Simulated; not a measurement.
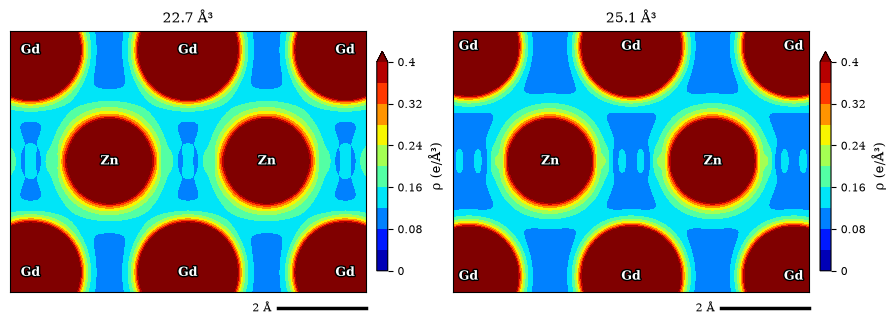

GdZn. The valence charge density (pseudo) of cells scaled evenly to different volumes (given per atom above each panel), on the (101̄) plane of each (indices in the axes of the cell below), at one length scale and on one colour scale.

Spin-polarised.

All numbers below come from Kohn-Sham DFT of a periodic cell, PBEsol, built-in PAW.

In a PAW calculation such maps are meaningful between the atoms, not at the nuclei.

The largest cell:

```cif
data_structure
_symmetry_space_group_name_H-M 'P 1'
_symmetry_Int_Tables_number 1
_cell_length_a 3.6890
_cell_length_b 3.6890
_cell_length_c 3.6890
_cell_angle_alpha 90.000
_cell_angle_beta 90.000
_cell_angle_gamma 90.000
_cell_volume 50.20
loop_
_atom_site_label
_atom_site_type_symbol
_atom_site_fract_x
_atom_site_fract_y
_atom_site_fract_z
_atom_site_occupancy
Gd1 Gd 0.00000 0.00000 0.00000 1
Zn1 Zn 0.50000 0.50000 0.50000 1
```

| volume (Å³/atom) | Gd–Zn contact in the plane (Å) | ρ at its midpoint (e/Å³) | pressure (GPa) | largest moment (μB) | 
| --- | --- | --- | --- | --- |
| 22.73 | 3.091 | 0.154 | −1.6 | 7.11 | 
| 23.21 | 3.112 | ? | ? | ? | 
| 25.10 | 3.195 | 0.132 | −6.0 | 7.11 | 

Q: What values belong in the row with question marks?

A: Over the known rows ln ρ falls by 1.48 per Å of Gd–Zn distance (the line through the two), which gives 0.149 e/Å³ at 3.112 Å; the calculation gives 0.149 e/Å³. For the pressure, a straight line in volume between the neighbouring rows gives −2.5 GPa; the calculation gives −2.7. For the largest moment, a straight line in volume between the neighbouring rows gives 7.11 μB; the calculation gives 7.12.

Timing: 3 timed runs behind this (PBEsol single point; inputs of 2 atoms) took 5.5 to 15 s of wall time each, on one thread of Intel Xeon at 2.3 GHz. Launch command: `dft run input.yaml --threads 1 --pin off --max-ram 3584MiB --backend cpu --events-out ev --progress --plain --runs-dir out`. The hosts were shared, so the times are rough. The program was a development build.
